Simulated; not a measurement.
System: P, space group Pmna (No. 53).

Starting cell:
```xyz
4
Lattice="3.2844 0.0000 0.0000 0.0000 34.8747 0.0000 0.0000 0.0000 4.4369" Properties=species:S:1:pos:R:3 pbc="T T T"
P     0.0000   33.8176    2.5850
P     0.0000    1.0571    1.8519
P     1.6422    1.0571    0.3666
P     1.6422   33.8176    4.0703
```

Computed with an electronic-structure code: one atom of a crystal moved along a line, all else fixed, by plane-wave density functional theory with PAW datasets, free energies less that of the undisturbed cell, pressure positive in compression; scalar-relativistic. Level: PBEsol, no spin polarisation.

wave cutoff 420 eV; k mesh 8×1×6; occupations Gaussian; smearing width 0.05 eV; k shift (0, 0, 0) (mesh steps); start relaxed; moved atom 1; direction (−1, 0, 0) (Cartesian unit vector).

The points at displacement −0.15, −0.05, 0.1 and 0.2 follow from computed ones by symmetry.

What does the calculation give for the energy change, force along the direction (sum over moved atoms), pressure and gap on the k mesh against displacement? The displacement takes the values −0.200, −0.150, −0.100, −0.050, 0.000, 0.025, 0.050, 0.075, 0.100, 0.125, 0.150, 0.175, 0.200 Å.

The energy rises on both sides of the starting structure, which is therefore the lowest of these points. The energy change is 0.2277 eV/cell at displacement −0.200 Å and 0.2277 eV/cell at 0.200 Å; the lowest computed point is at displacement 0.000 Å (0.0000 eV/cell). The force along the direction (sum over moved atoms) falls from 2.28 eV/Å at displacement −0.200 Å to −2.28 eV/Å at 0.200 Å, and changes sign near 0.000 Å. The pressure goes from 0.167 GPa at displacement −0.200 Å to 0.167 GPa at 0.200 Å, not monotonically, with a low of 0.002 GPa at 0.000 Å.

```tsv
displacement (Å)	energy change (eV/cell)	force along the direction (sum over moved atoms) (eV/Å)	pressure (GPa)	gap on the k mesh (eV)
-0.200	0.2277	2.28	0.167	0.641
-0.150	0.1280	1.71	0.095	0.668
-0.100	0.0569	1.14	0.043	0.686
-0.050	0.0142	0.57	0.012	0.698
0.000	0.0000	0.00	0.002	0.702
0.025	0.0036	-0.28	0.005	0.701
0.050	0.0142	-0.57	0.012	0.698
0.075	0.0320	-0.85	0.025	0.693
0.100	0.0569	-1.14	0.043	0.686
0.125	0.0889	-1.42	0.066	0.678
0.150	0.1280	-1.71	0.095	0.668
0.175	0.1743	-1.99	0.128	0.655
0.200	0.2277	-2.28	0.167	0.641
```

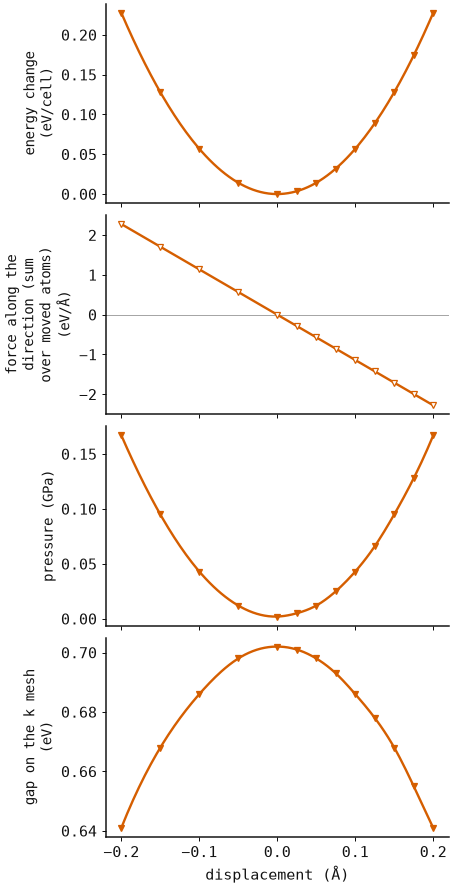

Cost: 9 of the runs behind this (PBEsol single point; inputs of 4 atoms) took 4.8 to 13 s of wall time each (median 13 s), on 1 to 2 threads of AMD EPYC 7R43 (Zen 3) or Intel Xeon Platinum 8488C (Sapphire Rapids). Launch command of the longest: `dft run input.yaml --threads 1 --pin off --max-ram 2560MiB --backend cpu --events-out ev --progress --plain --runs-dir out`. The hosts were shared, and the program was a development build.
